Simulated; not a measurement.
# Cu2Se (Berzelianite): Wannier functions and tight-binding models, part 2 of 2

Aim: build maximally localised Wannier functions for Cu2Se (Berzelianite) from several sets of trial orbitals, and check spreads and centres, and how well the models interpolate the bands. Plan: PBE, anion s p, 6×6×6; PBE, anion s p, 4×4×4; PBE, anion s p, 8×8×8; PBE, anion p, 6×6×6; PBE, metal d and anion p, 6×6×6; PBE, metal d, 6×6×6; r2SCAN, anion s p, 6×6×6; r2SCAN, metal d and anion p, 6×6×6 (level, trial orbitals, Wannier mesh).

Plane waves, PAW; no spin polarisation.

## (6) PBE, metal d and anion p, 6×6×6

Input file input.yaml:

```yaml
crystal:
  lattice:
    - [0.0, 2.8696595414, 2.8696595414]
    - [2.8696595414, 0.0, 2.8696595414]
    - [2.8696595414, 2.8696595414, 0.0]
  atoms:
    - { symbol: Cu, position: [0.25, 0.25, 0.25] }
    - { symbol: Cu, position: [0.5, 0.5, 0.5] }
    - { symbol: Se, position: [0.0, 0.0, 0.0] }
kpoints:
  mp_grid: { grid: [6, 6, 6] }
  band_path:
    path:
      - [[0.0, 0.0, 0.0], [-0.5, -0.5, -2.752182458234e-34], [-0.375, -0.375, 0.25]]
      - [[-0.375, 4.94955872861e-17, 0.375], [0.0, 0.0, 0.0], [4.315172169283e-18, 4.315172169283e-18, 0.5], [-0.5, -0.25, 0.25], [-0.5, -0.5, -2.752182458234e-34]]
    npoints: 10
hamiltonian:
  xc: pbe
scf:
  occupations: { method: fermi_dirac, width: 0.02 }
  n_extra_bands: 6
output:
  forces: false
  stress: false
  eigenvalues: true
  wannier:
    kmesh: [6, 6, 6]
    projections: [{ species: Cu, l: d, shell: 3 }, { species: Se, l: p, shell: 4 }]
    minimise: true
    write_hr: true
    conv_tol: 1.0e-08
    max_iter: 3000
  write_density: true
  write_potential: true
  elf: true
  volumetric_format: npy
```

On the command line:

```bash
$ dft run input.yaml --threads 4 --pin off --max-ram 3686MiB --backend cpu --events-out ev --progress --plain --runs-dir out
```

The log of the run (excerpt; [...] marks lines left out):

```text
Warning: RAYON_NUM_THREADS=4 ignored (pool sized by the plan → 4); use --threads N
scf.n_extra_bands = 6 over 27 filled bands (N_el = 54.0): the run solves 33 bands
[...]
Pseudopotentials: kind: paw
Pseudopotential: Cu, paw, valence charge 19, recommended cutoff 420 eV (normal), Cu.paw
Pseudopotential: Se, paw, valence charge 16, recommended cutoff 420 eV (normal), Se.paw
Functional definition: PBE
[...]
Crystal: 3 atoms, lattice volume = 47.263 Å³
Basis set: ecut = 420 eV, 941 PW (Γ)
Bands: 33, of which v1, the nominal top of the filled ones, is band 27 counted from 1 (26 counted from 0)
Symmetry: 24 space group operations
Space group: F-43m (ITA 216), of the structure as read, at distance tolerance 3.6e-5 Å
k-points: 16 of 216 (time reversal used)
[...]
SCF iter   1: F=—  HF=-18719.268979 eV  |F-HF|=—  |Δ(HF+E_count)|=         —  Δρ=5.79e-3  dr2=1.42e-2  ethr=1.77e-3  ⟨swp⟩=5.3  Hψ=1891  notcnv=0
[...]
NSCF: frozen V_eff on 19 k-points
the Wannier pass solved 19 of the 216 points of its mesh, and has the states at the others by symmetry: states obtained by the crystal's operations at points that were solved too leave a residual of 4.30e-13 eV (read by the count's bands and the next), within 6.67e-6 eV
SCF converged after 7 iterations
Free energy (F): -18719.266343 eV
[...]
E sigma→0 (E₀):  -18719.265555 eV
Entropy (-TS):   -0.001575 eV (-0.525 meV/atom)
Fermi energy:    13.143776 eV
[...]
--- Band table (eV; the first three rows and the last of 16) ---
[...]
Wannier search: line search 1 of at most 3000: gauge-dependent spread (as the search counts it) 1.4842005 Å², largest recent change 1.9e-1 Å² and fall left 2.3e-4 Å² against conv_tol 1.0e-8 Å², 0 stops escaped
WARN: <dir> 188 periodic images of 188 elements of H(R) lie 4.88e-4 to 1.95e-3 Å beyond their element's nearest image, near the 9.77e-4 Å window within which an element is shared among its images; whether they share it moves the interpolated H(k) by 3.8e-3 eV (Frobenius norm, root mean [...]
```

Wall time 4.6 s (4 threads of Arm Neoverse V2, shared host); peak memory 0.48 GiB.

wannier.win names the bands that the functions span: 15-22, combinations of 23-28 (counted from 1; 27 are filled by count, though the bands overlap). Combinations are drawn from entangled bands, so such a model needn't follow any one band.

The head of wannier.spreads.toml:

```toml
omega_i_ang2 = 13.569733950950724
omega_d_ang2 = 0.021285662189198126
omega_od_ang2 = 1.2906972094093736
omega_total_ang2 = 14.881716822549295
least_projectability = 0.7076729524218538
b_vectors_match_mmn = true
n_iter = 47
converged = true
rejected_fitted_steps = 2
```

The functions (centres in Å, on-site energies from the highest level of the last filled band):

```csv
n,x,y,z,spread (Å²),on-site (eV),nearest atoms,distance (Å)
1,1.434,1.436,1.462,0.549,-2.951,Cu1,0.03
2,1.489,1.492,1.459,0.755,-3.024,Cu1,0.08
3,1.378,1.381,1.459,0.755,-3.024,Cu1,0.08
4,1.409,1.404,1.398,0.647,-2.986,Cu1,0.05
5,1.466,1.461,1.398,0.647,-2.986,Cu1,0.05
6,2.870,2.870,2.870,0.660,-2.028,Cu2,0.00
7,2.855,2.862,2.862,0.579,-2.216,Cu2,0.02
8,2.878,2.862,2.885,0.579,-2.217,Cu2,0.02
9,2.870,2.870,2.870,0.660,-2.027,Cu2,0.00
10,2.877,2.885,2.862,0.579,-2.216,Cu2,0.02
11,0.069,0.134,0.068,2.824,-4.184,Se3,0.17
12,0.068,-0.068,-0.135,2.823,-4.185,Se3,0.17
13,-0.134,-0.069,0.068,2.824,-4.184,Se3,0.17
```

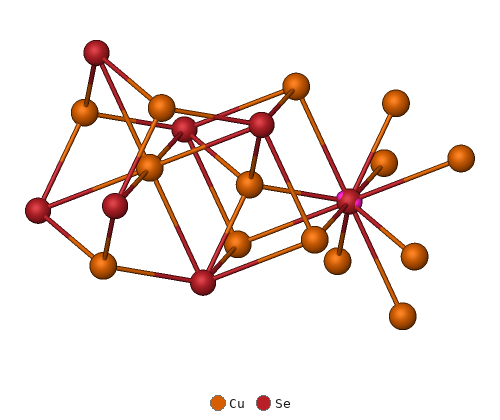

The centres of one cell as small magenta balls, with the atoms within 3.1 Å of them; no cell is drawn.

The largest hoppings ⟨m, 0|H|n, R⟩, one of each Hermitian pair (signs follow the phases of the functions):

```csv
m,n,R,distance (Å),t (eV)
2,11,0 0 0,2.41,-0.618
3,13,0 0 1,2.41,-0.618
12,12,1 -1 0,4.06,0.577
11,11,0 1 0,4.06,0.576
13,13,0 1 -1,4.06,0.576
4,12,0 0 0,2.51,0.528
5,12,0 0 1,2.51,-0.528
3,13,0 0 0,2.51,-0.505
```

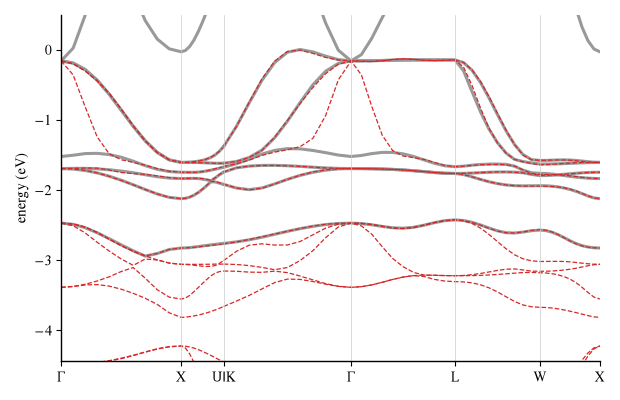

Computed bands near the Fermi level, where this level leaves no gap (grey) and the bands interpolated from the model (red, dashed), from the highest level of the last filled band. Only the window of the computed bands is shown.

Along the path each interpolated band stays within 0.06, 0.04, 0.02, 0.02, 0.01, 0.03, 0.01, 0.01, 0.01, 0.02, 0.66, 0.09 and so on, 0.02 at most for the rest, eV of the nearest computed level, from the lowest band up.

## (7) PBE, metal d, 6×6×6

Changes to input.yaml since step 6:

```diff
@@ -27,3 +27,3 @@
     kmesh: [6, 6, 6]
-    projections: [{ species: Cu, l: d, shell: 3 }, { species: Se, l: p, shell: 4 }]
+    projections: [{ species: Cu, l: d, shell: 3 }]
     minimise: true
```

On the command line:

```bash
$ dft run input.yaml --threads 4 --pin off --max-ram 3686MiB --backend cpu --events-out ev --progress --plain --runs-dir out
```

The log of the run (excerpt; [...] marks lines left out):

```text
Warning: RAYON_NUM_THREADS=4 ignored (pool sized by the plan → 4); use --threads N
scf.n_extra_bands = 6 over 27 filled bands (N_el = 54.0): the run solves 33 bands
[...]
[... 4 set-up lines as earlier in the session ...]
[...]
Crystal: 3 atoms, lattice volume = 47.263 Å³
Basis set: ecut = 420 eV, 941 PW (Γ)
Bands: 33, of which v1, the nominal top of the filled ones, is band 27 counted from 1 (26 counted from 0)
[... 2 set-up lines as earlier in the session ...]
k-points: 16 of 216 (time reversal used)
[...]
SCF iter   1: F=—  HF=-18719.268979 eV  |F-HF|=—  |Δ(HF+E_count)|=         —  Δρ=5.79e-3  dr2=1.42e-2  ethr=1.77e-3  ⟨swp⟩=5.3  Hψ=1891  notcnv=0
[...]
SCF iter   7: F=-18719.266343 eV  HF=-18719.266343 eV  |F-HF|=8.92e-8  |Δ(HF+E_count)|=   6.96e-8  Δρ=1.61e-5  dr2=7.98e-8  ethr=1.85e-10  ⟨swp⟩=6.1  Hψ=1635  notcnv=0
[...]
NSCF: frozen V_eff on 62 k-points
NSCF: frozen V_eff on 19 k-points
the Wannier pass solved 19 of the 216 points of its mesh, and has the states at the others by symmetry: states obtained by the crystal's operations at points that were solved too leave a residual of 2.67e-13 eV (read by the count's bands and the next), within 6.67e-6 eV
SCF converged after 7 iterations
Free energy (F): -18719.266343 eV
[...]
E sigma→0 (E₀):  -18719.265555 eV
Entropy (-TS):   -0.001575 eV (-0.525 meV/atom)
Fermi energy:    13.143776 eV
[...]
--- Band table (eV; the first three rows and the last of 16) ---
[...]
Wannier search: line search 1 of at most 3000: gauge-dependent spread (as the search counts it) 1.2834576 Å², largest recent change 3.1e-1 Å² and fall left 4.7e-4 Å² against conv_tol 1.0e-8 Å², 0 stops escaped
WARN: <dir> 260 periodic images of 258 elements of H(R) lie 4.88e-4 to 1.95e-3 Å beyond their element's nearest image, near the 9.77e-4 Å window within which an element is shared among its images; whether they share it moves the interpolated H(k) by 4.9e-2 eV (Frobenius norm, root mean [...]
```

Run time: 3.2 s. Hardware: 4 threads of Arm Neoverse V2, shared host; peak memory 0.41 GiB.

wannier.win, as written (k points left out):

```
! dft wannier90 interface
! projections by site (counted from 0) and shell: 0 3D, 1 3D
! states of the run's bands (counted from 1): 18-22, combinations of 15-27
! their least projectability: 0.6278
num_bands = 10
num_wann  = 10
num_iter  = 2000
conv_tol = 1e-8
conv_window = 5
guiding_centres = true
write_hr = true

begin unit_cell_cart
Ang
  0.0  2.8696595414  2.8696595414
  2.8696595414  0.0  2.8696595414
  2.8696595414  2.8696595414  0.0
end unit_cell_cart

begin atoms_frac
Cu  0.25  0.25  0.25
Cu  0.5  0.5  0.5
Se  0.0  0.0  0.0
end atoms_frac

mp_grid = 6 6 6
```

wannier.win names the bands that the functions span: 18-22, combinations of 15-27 (counted from 1; 27 are filled by count, though the bands overlap). Combinations are drawn from entangled bands, so such a model needn't follow any one band.

The head of wannier.spreads.toml:

```toml
omega_i_ang2 = 16.686503067652417
omega_d_ang2 = 0.0689297965963067
omega_od_ang2 = 1.1279697292509696
omega_total_ang2 = 17.883402593499692
least_projectability = 0.6277565072402664
b_vectors_match_mmn = true
n_iter = 70
converged = true
rejected_fitted_steps = 2
```

The functions (centres in Å, on-site energies from the highest level of the last filled band):

```csv
n,x,y,z,spread (Å²),on-site (eV),nearest atoms,distance (Å)
1,1.509,1.467,1.403,1.760,-2.882,Cu1,0.09
2,1.380,1.382,1.394,1.820,-2.898,Cu1,0.09
3,1.379,1.378,1.451,2.067,-2.969,Cu1,0.08
4,1.466,1.510,1.404,1.758,-2.881,Cu1,0.09
5,1.440,1.438,1.522,1.731,-2.873,Cu1,0.09
6,2.870,2.870,2.870,1.741,-2.245,Cu2,0.00
7,2.789,2.911,2.911,1.756,-2.297,Cu2,0.10
8,2.911,2.911,2.789,1.755,-2.298,Cu2,0.10
9,2.870,2.870,2.870,1.740,-2.245,Cu2,0.00
10,2.911,2.789,2.911,1.756,-2.297,Cu2,0.10
```

The largest hoppings ⟨m, 0|H|n, R⟩, one of each Hermitian pair (moduli):

```csv
m,n,R,distance (Å),|t| (eV)
8,3,0 0 1,2.32,0.308
7,2,1 0 0,2.37,0.219
10,2,0 1 0,2.37,0.219
2,9,0 0 0,2.57,0.191
6,5,1 0 0,2.54,0.181
7,5,0 1 0,2.58,0.177
10,5,1 0 0,2.58,0.177
7,4,0 0 1,2.61,0.176
```

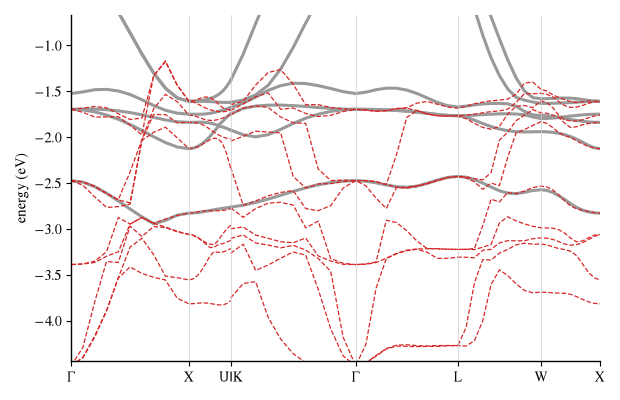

Computed bands near the Fermi level, where this level leaves no gap (grey) and the bands interpolated from the model (red, dashed), from the highest level of the last filled band. Only the window of the computed bands is shown.

Along the path each interpolated band stays within 0.65, 0.61, 0.44, 0.20, 0.23, 0.42, 0.16, 0.41, 0.29, 0.30 eV of the nearest computed level, from the lowest band up.

## (8) r2SCAN, anion s p, 6×6×6

Changes to input.yaml since step 7:

```diff
@@ -17,3 +17,3 @@
 hamiltonian:
-  xc: pbe
+  xc: r2scan
 scf:
@@ -27,3 +27,3 @@
     kmesh: [6, 6, 6]
-    projections: [{ species: Cu, l: d, shell: 3 }]
+    projections: [{ species: Se, l: s, shell: 4 }, { species: Se, l: p, shell: 4 }]
     minimise: true
@@ -32,5 +32 @@
     max_iter: 3000
-  write_density: true
-  write_potential: true
-  elf: true
-  volumetric_format: npy
```

On the command line:

```bash
$ dft run input.yaml --threads 4 --pin off --max-ram 3686MiB --backend cpu --events-out ev --progress --plain --runs-dir out
```

The log of the run (excerpt; [...] marks lines left out):

```text
Warning: RAYON_NUM_THREADS=4 ignored (pool sized by the plan → 4); use --threads N
scf.n_extra_bands = 6 over 27 filled bands (N_el = 54.0): the run solves 33 bands
[...]
[... 1 set-up line as earlier in the session ...]
Pseudopotential: Cu, paw, valence charge 19, recommended cutoff 500 eV (meta_gga), Cu.paw
Pseudopotential: Se, paw, valence charge 16, recommended cutoff 500 eV (meta_gga), Se.paw
Functional definition: r2SCAN
[...]
Crystal: 3 atoms, lattice volume = 47.263 Å³
Basis set: ecut = 500 eV, 1243 PW (Γ), exchange–correlation on 120×120×120 points (64 copies of the dense FFT grid, shifted against one another)
Bands: 33, of which v1, the nominal top of the filled ones, is band 27 counted from 1 (26 counted from 0)
[... 2 set-up lines as earlier in the session ...]
k-points: 16 of 216 (time reversal used)
[...]
NSCF: frozen V_eff on 62 k-points
NSCF: frozen V_eff on 19 k-points
the Wannier pass solved 19 of the 216 points of its mesh, and has the states at the others by symmetry: states obtained by the crystal's operations at points that were solved too leave a residual of 3.14e-13 eV (read by the count's bands and the next), within 6.67e-6 eV
NSCF: frozen V_eff on 19 k-points
the Wannier pass solved 19 of the 216 points of its mesh, and has the states at the others by symmetry: states obtained by the crystal's operations at points that were solved too leave a residual of 3.49e-13 eV (read by the count's bands and the next), within 6.67e-6 eV
SCF converged after 9 iterations
Free energy (F): -18740.592741 eV
[...]
E sigma→0 (E₀):  -18740.592420 eV
Entropy (-TS):   -0.000642 eV (-0.214 meV/atom)
Fermi energy:    12.961220 eV
[...]
--- Band table (eV; the first three rows and the last of 16) ---
[...]
Wannier search: line search 1 of at most 3000: gauge-dependent spread (as the search counts it) 2.7875397 Å², largest recent change 6.6e-2 Å² and fall left 4.8e-4 Å² against conv_tol 1.0e-8 Å², 0 stops escaped
```

Run time: 5.7 s. Hardware: 4 threads of Arm Neoverse V2, shared host; peak memory 0.53 GiB.

wannier.win names the bands that the functions span: 14, combinations of 15-28 (counted from 1; 27 are filled by count, though the bands overlap). Combinations are drawn from entangled bands, so such a model needn't follow any one band.

The head of wannier.spreads.toml:

```toml
omega_i_ang2 = 15.39078116265705
omega_d_ang2 = 0.027944590309301156
omega_od_ang2 = 1.1702578912882087
omega_total_ang2 = 16.588983644254558
least_projectability = 0.6309064913681456
b_vectors_match_mmn = true
n_iter = 23
converged = true
rejected_fitted_steps = 0
```

The functions (centres in Å, on-site energies from the highest level of the last filled band):

```csv
n,x,y,z,spread (Å²),on-site (eV),nearest atoms,distance (Å)
1,0.409,0.409,0.409,4.147,-6.841,Se3,0.71
2,-0.409,-0.409,0.409,4.147,-6.841,Se3,0.71
3,0.409,-0.409,-0.409,4.147,-6.841,Se3,0.71
4,-0.409,0.409,-0.409,4.147,-6.841,Se3,0.71
```

Along the path each interpolated band stays within 0.02, 0.52, 0.62, 0.62 eV of the nearest computed level, from the lowest band up.

## (9) r2SCAN, metal d and anion p, 6×6×6

Changes to input.yaml since step 8:

```diff
@@ -27,3 +27,3 @@
     kmesh: [6, 6, 6]
-    projections: [{ species: Se, l: s, shell: 4 }, { species: Se, l: p, shell: 4 }]
+    projections: [{ species: Cu, l: d, shell: 3 }, { species: Se, l: p, shell: 4 }]
     minimise: true
```

On the command line:

```bash
$ dft run input.yaml --threads 4 --pin off --max-ram 3686MiB --backend cpu --events-out ev --progress --plain --runs-dir out
```

The log of the run (excerpt; [...] marks lines left out):

```text
Warning: RAYON_NUM_THREADS=4 ignored (pool sized by the plan → 4); use --threads N
scf.n_extra_bands = 6 over 27 filled bands (N_el = 54.0): the run solves 33 bands
[...]
[... 4 set-up lines as earlier in the session ...]
[...]
Crystal: 3 atoms, lattice volume = 47.263 Å³
Basis set: ecut = 500 eV, 1243 PW (Γ), exchange–correlation on 120×120×120 points (64 copies of the dense FFT grid, shifted against one another)
Bands: 33, of which v1, the nominal top of the filled ones, is band 27 counted from 1 (26 counted from 0)
[... 2 set-up lines as earlier in the session ...]
k-points: 16 of 216 (time reversal used)
[...]
SCF iter   1: F=—  HF=-18740.654838 eV  |F-HF|=—  |Δ(HF+E_count)|=         —  Δρ=3.86e-2  dr2=4.02e-1  dr2_τ=2.01e-3  ethr=1.77e-3  ⟨swp⟩=5.4  Hψ=1918  notcnv=0  defer=1
[...]
NSCF: frozen V_eff on 19 k-points
the Wannier pass solved 19 of the 216 points of its mesh, and has the states at the others by symmetry: states obtained by the crystal's operations at points that were solved too leave a residual of 5.18e-13 eV (read by the count's bands and the next), within 6.67e-6 eV
SCF converged after 9 iterations
Free energy (F): -18740.592741 eV
[...]
E sigma→0 (E₀):  -18740.592420 eV
Entropy (-TS):   -0.000642 eV (-0.214 meV/atom)
Fermi energy:    12.961220 eV
[...]
--- Band table (eV; the first three rows and the last of 16) ---
[...]
Wannier search: line search 1 of at most 3000: gauge-dependent spread (as the search counts it) 1.3326218 Å², largest recent change 1.8e-1 Å² and fall left 1.7e-4 Å² against conv_tol 1.0e-8 Å², 0 stops escaped
WARN: <dir> 216 periodic images of 212 elements of H(R) lie 4.88e-4 to 1.95e-3 Å beyond their element's nearest image, near the 9.77e-4 Å window within which an element is shared among its images; whether they share it moves the interpolated H(k) by 3.3e-3 eV (Frobenius norm, root mean [...]
```

Run time: 7 s. Hardware: 4 threads of Arm Neoverse V2, shared host; peak memory 0.59 GiB.

wannier.win names the bands that the functions span: 15-22, combinations of 23-28 (counted from 1; 27 are filled by count, though the bands overlap). Combinations are drawn from entangled bands, so such a model needn't follow any one band.

The head of wannier.spreads.toml:

```toml
omega_i_ang2 = 13.113793816453342
omega_d_ang2 = 0.018153424328723786
omega_od_ang2 = 1.159350020875334
omega_total_ang2 = 14.2912972616574
least_projectability = 0.7229202213034936
b_vectors_match_mmn = true
n_iter = 46
converged = true
rejected_fitted_steps = 1
```

The functions (centres in Å, on-site energies from the highest level of the last filled band):

```csv
n,x,y,z,spread (Å²),on-site (eV),nearest atoms,distance (Å)
1,1.434,1.436,1.460,0.530,-2.968,Cu1,0.03
2,1.487,1.490,1.459,0.728,-3.016,Cu1,0.08
3,1.380,1.383,1.459,0.728,-3.016,Cu1,0.08
4,1.410,1.405,1.399,0.624,-2.991,Cu1,0.05
5,1.465,1.460,1.399,0.624,-2.991,Cu1,0.05
6,2.870,2.870,2.870,0.625,-2.020,Cu2,0.00
7,2.855,2.862,2.862,0.561,-2.200,Cu2,0.02
8,2.878,2.862,2.885,0.560,-2.201,Cu2,0.02
9,2.870,2.870,2.870,0.625,-2.020,Cu2,0.00
10,2.877,2.885,2.862,0.561,-2.200,Cu2,0.02
11,0.065,0.128,0.065,2.709,-4.313,Se3,0.16
12,0.064,-0.064,-0.128,2.708,-4.314,Se3,0.16
13,-0.128,-0.065,0.065,2.709,-4.313,Se3,0.16
```

Along the path each interpolated band stays within 0.05, 0.04, 0.02, 0.01, 0.01, 0.02, 0.01, 0.01, 0.01, 0.01, 0.48, 0.07 and so on, 0.02 at most for the rest, eV of the nearest computed level, from the lowest band up.

## (10) Comparison

```csv
run,functions,total spread (Å²),invariant part (Å²),mean spread (Å²),largest miss of a band (eV),time
"PBE, anion s p, 6×6×6",4,17.593,16.312,4.398,0.65,3.4 s
"PBE, anion s p, 4×4×4",4,13.420,12.009,3.355,0.70,3 s
"PBE, anion s p, 8×8×8",4,19.886,18.729,4.972,0.67,5.6 s
"PBE, anion p, 6×6×6",3,17.928,17.356,5.976,0.65,3.3 s
"PBE, metal d and anion p, 6×6×6",13,14.882,13.570,1.145,0.66,4.6 s
"PBE, metal d, 6×6×6",10,17.883,16.687,1.788,0.65,3.2 s
"r2SCAN, anion s p, 6×6×6",4,16.589,15.391,4.147,0.62,5.7 s
"r2SCAN, metal d and anion p, 6×6×6",13,14.291,13.114,1.099,0.48,7 s
```

## (11) Results

The summary covers parts 1 to 2.

```
                                        quantity                         value
             total spread, PBE, anion s p, 6×6×6     17.59 Å² over 4 functions
             total spread, PBE, anion s p, 4×4×4     13.42 Å² over 4 functions
             total spread, PBE, anion s p, 8×8×8     19.89 Å² over 4 functions
               total spread, PBE, anion p, 6×6×6     17.93 Å² over 3 functions
   total spread, PBE, metal d and anion p, 6×6×6    14.88 Å² over 13 functions
               total spread, PBE, metal d, 6×6×6    17.88 Å² over 10 functions
          total spread, r2SCAN, anion s p, 6×6×6     16.59 Å² over 4 functions
total spread, r2SCAN, metal d and anion p, 6×6×6    14.29 Å² over 13 functions
                        centres of the first set  0.71 Å from the nearest atom
```

In words: With PBE, anion s p, 6×6×6 the 4 functions move off the atoms, with a mean spread of 4.40 Å²; 93 % of the total is gauge invariant. The total spread goes from 13.42 Å² on 4×4×4 to 19.89 Å² on 8×8×8: finite differences in k understate it on coarse meshes, while the largest miss of a band goes from 0.70 to 0.67 eV. On one set and mesh the functional gives 17.59 (PBE), 16.59 (r2SCAN) Å².
